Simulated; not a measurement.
A series of calculations on SrTe

**1. A change**

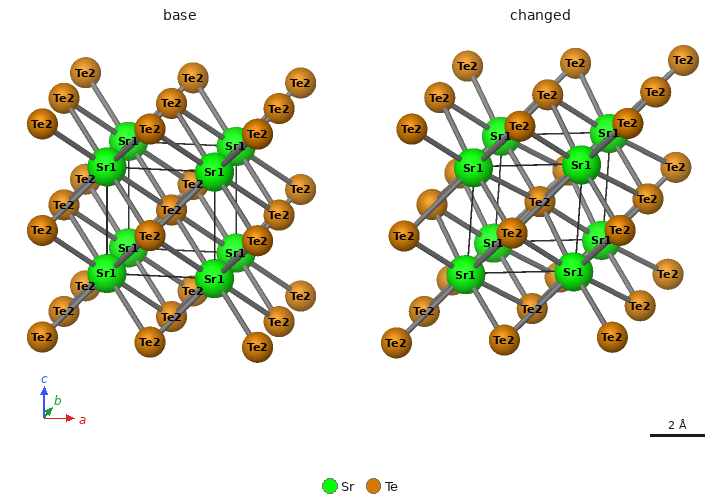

Left: a symmetric starting cell of SrTe. Right: the same structure after one change, at the same scale. The picture is a ball-and-stick view of the cell of the calculation, seen slightly off an axis.

Computed with an electronic-structure code, DFT PBE, scalar-relativistic, plane waves, PAW. Set-up: plane-wave cutoff 420 eV; k-point mesh 10 × 10 × 10; occupations gaussian; smearing width 0.05 eV; no spin polarisation.

**What distinguishes the right structure from the left one?**

The cell is strained by +11.2 % along [1 1 1] and −6.8 % across it (volume −3.5 %) and atoms are displaced by 0.07 Å relative to the cell: Sr1 0.07 Å along [−1 −1 −1], Te2 0.07 Å along [1 1 1]. No relaxation follows. The starting cell wasn't computed here and needn't be at equilibrium, so the pressure needn't be due to the change alone.

**And its effect?**

The pressure is 2.3 GPa (not all of it need come from the change, since the unchanged cell can be under pressure at this level too). The principal stresses (compression positive) are 2.7 GPa along [1 1 1] and 2.1 GPa across it. The largest forces, 0.032 eV/Å, act on Sr1 and Te2. Some distances before and after: Sr–Te 3.540 → 3.326 to 4.070 Å. The space group (tolerance 0.01 Å) goes from Pm-3m (No. 221) to R3m (No. 160).

**2. A change**

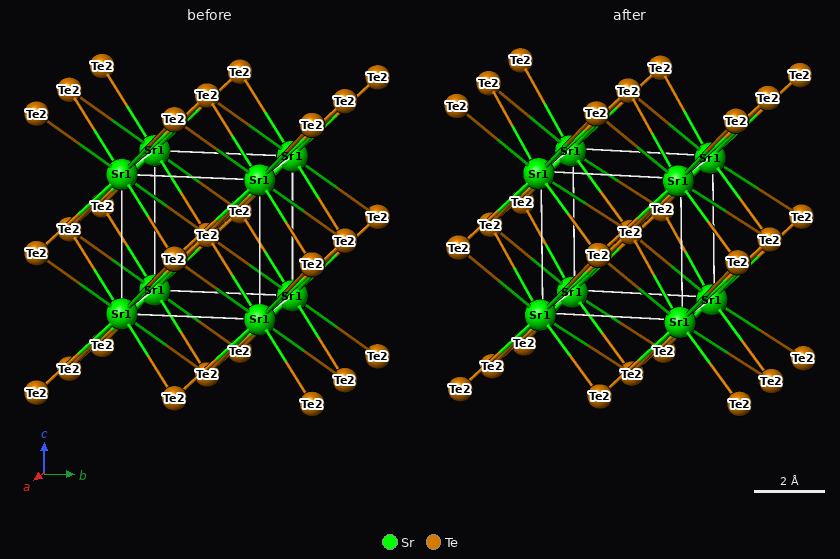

Left: a symmetric starting cell of SrTe. Right: the same structure after one change, at the same scale. The picture is a ball-and-stick view of the cell of the calculation, seen slightly off an axis.

Level of theory: DFT PBE, scalar-relativistic, plane waves, PAW. (plane-wave cutoff 420 eV; k-point mesh 10 × 10 × 10; occupations gaussian; smearing width 0.05 eV; no spin polarisation)

What distinguishes the right structure from the left one?

Answer. The cell is strained by −0.4 % along [1 −1 −1] and +2.6 % across it (volume +4.8 %) and atoms are displaced by 0.10 Å relative to the cell: Sr1 0.10 Å along [1 −1 −1], Te2 0.10 Å along [−1 1 1]. No relaxation follows. The starting cell wasn't computed here and needn't be at equilibrium, so the pressure needn't be due to the change alone.

What does the change do?

Answer. Some distances before and after: Sr–Te 3.540 → 3.327 to 3.725 Å. The space group (tolerance 0.01 Å) goes from Pm-3m (No. 221) to R3m (No. 160). The pressure is −1.2 GPa (not all of it need come from the change, since the unchanged cell can be under pressure at this level too). The principal stresses (compression positive) are −0.6 GPa along [1 −1 −1] and −1.5 GPa across it. The largest forces, 0.21 eV/Å, act on Sr1 and Te2; on Sr1 it points along [−1 1 1]. The forces point straight back along the displacements (cosine −1.00).

**3. Distortion**

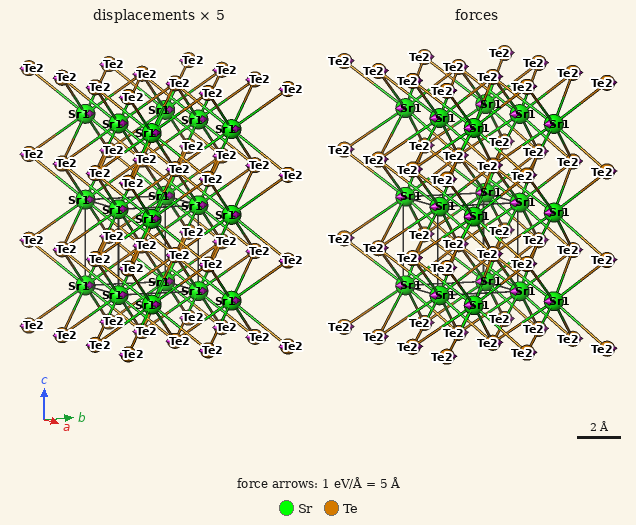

Left: a symmetric starting cell of SrTe, with purple arrows for the displacements applied to it (without the part that the change of the cell carries along). Right: the displaced structure with the computed forces. Besides, the cell is strained by +0.3 % along b and +3.3 % across it (volume +7.0 %). A ball-and-stick model of the cell of the calculation, repeated 2 × 1 × 2 with one cell outlined, seen slightly off an axis.

All numbers below come from DFT PBE, scalar-relativistic, plane waves, PAW. (plane-wave cutoff 420 eV; k-point mesh 10 × 10 × 10; occupations gaussian; smearing width 0.05 eV; no spin polarisation)

Where do the forces point?

Atoms are displaced by 0.10 Å relative to the cell: Sr1 0.10 Å along +b, Te2 0.10 Å along −b. No relaxation follows. The starting cell wasn't computed here and needn't be at equilibrium, so the pressure needn't be due to the change alone. The pressure is −1.9 GPa (not all of it need come from the change, since the unchanged cell can be under pressure at this level too). The principal stresses (compression positive) are −0.2 GPa along b and −2.7 GPa across it. The largest forces, 0.11 eV/Å, act on Sr1 and Te2; on Sr1 it points along −b. The forces point straight back along the displacements (cosine −1.00). Near-neighbour distances before and after: Sr–Te 3.540 → 3.512 to 3.738 Å. The space group (tolerance 0.01 Å) goes from Pm-3m (No. 221) to P4mm (No. 99).

Cost: 3 timed runs behind this (PBE single point; inputs of 2 atoms) took 22 to 24 s of wall time each, on one thread (processor not recorded). Launch command: `dft run input.yaml --threads 1 --pin off --max-ram 1331MiB --backend cpu --events-out ev --progress --plain --runs-dir out`. The program was a development build.
